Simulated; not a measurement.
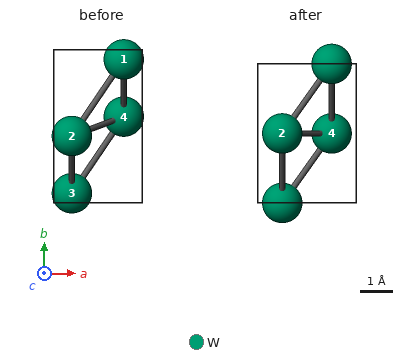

The structure of solid W (set up in Pbcm) before (left) and after (right) a relaxation, at one scale.

The picture is a ball-and-stick view of the cell of the calculation, seen along the c axis.

The run lets cell and atoms move.

Theory: Kohn-Sham DFT of a periodic cell, PBEsol, built-in PAW.

The input:
```yaml
crystal:
  lattice:
    - [2.809662, 0.0, 0.0]
    - [0.0, 4.86387, 0.0]
    - [0.0, 0.0, 4.923695]
  atoms:
    - { symbol: W, position: [0.793172, 0.936843, 0.75] }
    - { symbol: W, position: [0.206828, 0.436843, 0.75] }
    - { symbol: W, position: [0.206828, 0.063157, 0.25] }
    - { symbol: W, position: [0.793172, 0.563157, 0.25] }
hamiltonian:
  xc: pbesol
  pseudopotentials: { kind: paw }
kpoints:
  mp_grid: { grid: [9, 6, 6] }
scf:
  occupations: { method: fermi_dirac, width: 0.05 }
output:
  forces: true
  stress: true
  eigenvalues: true
  write_density: true
  write_potential: true
  elf: true
  volumetric_format: npy
relax:
  f_tol: 0.01
  max_steps: 40
  cell: { stress_tol: 0.05, p_target: 10.0 }
```

Run as
```bash
dft run input.yaml --threads 2 --pin off --max-ram 5632MiB --backend cpu --events-out ev --progress --plain --runs-dir out
```

Q: Describe what moved and what it gained.

A: After 9 accepted moves (11 points after the start) the energy has fallen by 518 meV per atom. With the target pressure of 10 GPa, the enthalpy E + pV changes by −616 meV per atom. Largest force component: 0.069 eV/Å at the start, under 0.0001 eV/Å at the end. Pressure: −10.67 GPa at the start and 10.00 GPa at the end. At 2 points the geometry stayed and the basis and grid were re-selected for the new cell (energy shift of less than 0.05 meV per atom at most each time). The largest moves relative to the cell, 0.31 Å, are those of W1, W2, W3 and W4. W1 goes along [−2 3 0]. The volume changes by −9.3 %, with a 2.810 → 3.135 Å (+11.6 %), b 4.864 → 4.412 Å (−9.3 %), c 4.924 → 4.412 Å (−10.4 %). Some distances before and after: W1–W4 3.917 → 3.120 Å, W1–W1 2.810 → 3.135 Å, W1–W3 3.025 → 2.706 Å, W1–W2 2.937 → 2.706 Å. Within 0.06 Å the space group is Pbcm at the start and Im-3m at the end; at a tighter tolerance small leftover displacements or strains of the cell lower it. Cost: 65 s on 2 threads of Arm Neoverse V1, on a shared host, peak memory 0.4 GiB.
